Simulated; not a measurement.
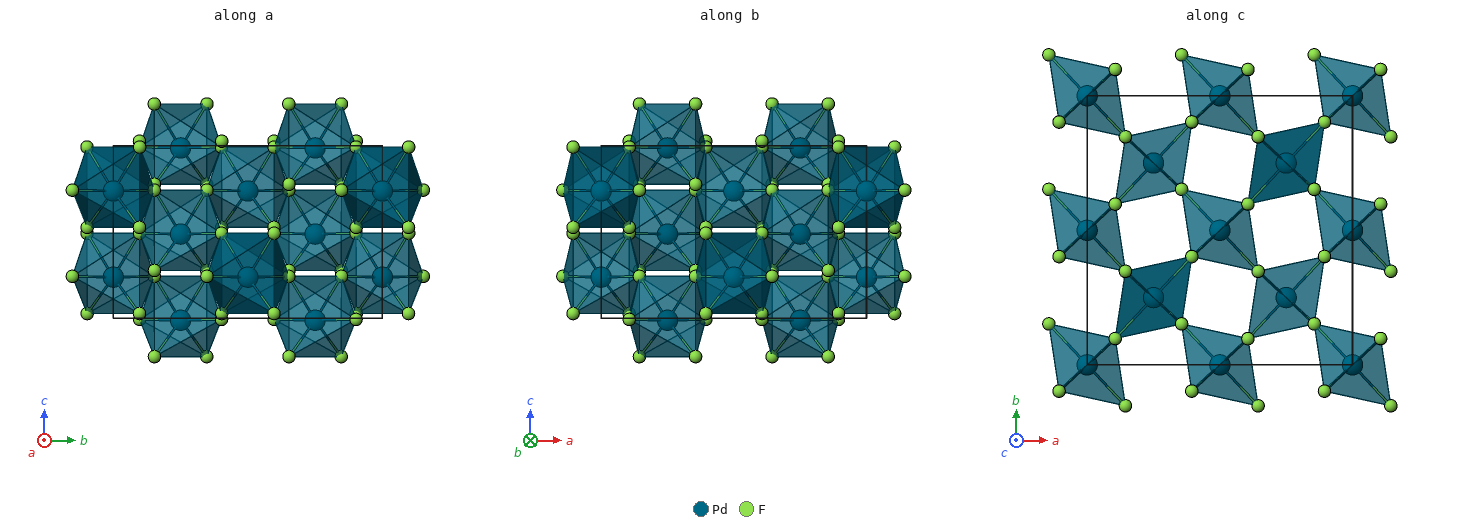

Figure: polyhedral view along the a axis, along the b axis and along the c axis. The parallelepiped is the conventional unit cell. Some atoms of the next cells are drawn as well.

Edges and angles: a = 9.346 Å, b = 9.476 Å, c = 6.070 Å, α = 90.00°, β = 90.00°, γ = 90.00°.

The composition is PdF4.

**What kind of lattice is this?**

Face-centred orthorhombic.

**What is Pd bonded to?**

Six F in a distorted octahedral arrangement at about 1.9 to 2.1 Å.

**What is the topology of the bonding, in broad terms?**

The bonds build a three-dimensional framework.

**Identify the polyhedra and their connectivity.**

The polyhedra are PdF6 octahedra; they share corners.

The initial geometry was a structure listed in the Materials Project. The geometry comes from a coarse first relaxation with DFT PBE, scalar-relativistic, plane waves, PAW.

Timing: the PBE cell relaxation behind this (10 atoms in its input) took 81 s of wall time on one thread of Arm Neoverse V2, with a peak memory of 0.4 GiB. The host was shared, and the program was a development build.
